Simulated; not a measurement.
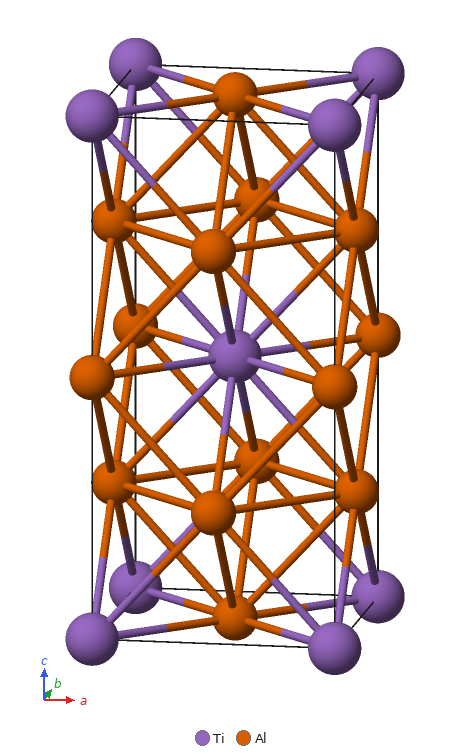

The crystal in a ball-and-stick representation, seen slightly off an axis. Lines trace the edges of the conventional unit cell.

Lattice parameters: a = 3.847 Å, b = 3.847 Å, c = 8.360 Å, α = 90.00°, β = 90.00°, γ = 90.00°.

Q: Read off the composition.

A: TiAl3. The cell holds 2 Ti, 6 Al, counting shared atoms by their share.

Q: What kind of lattice is this?

A: Body-centred tetragonal.

Q: Which space group does it belong to?

A: I4/mmm (No. 139), with Ti on 2a, Al on 2b and Al on 4d.

Q: Which atoms are bonded to Ti?

A: Twelve Al in a cuboctahedral arrangement at about 2.7 to 2.8 Å.

Q: What is the topology of the bonding, in broad terms?

A: The bonds build a three-dimensional framework.

Provenance: a structure listed in the Materials Project. The cell was then strained or its atoms displaced on purpose. A calculation with the program used it as input.

Timing: the PBE single point behind this (4 atoms in its input) needed 9.6 s of wall time on one thread (processor not recorded). The program was a development build.
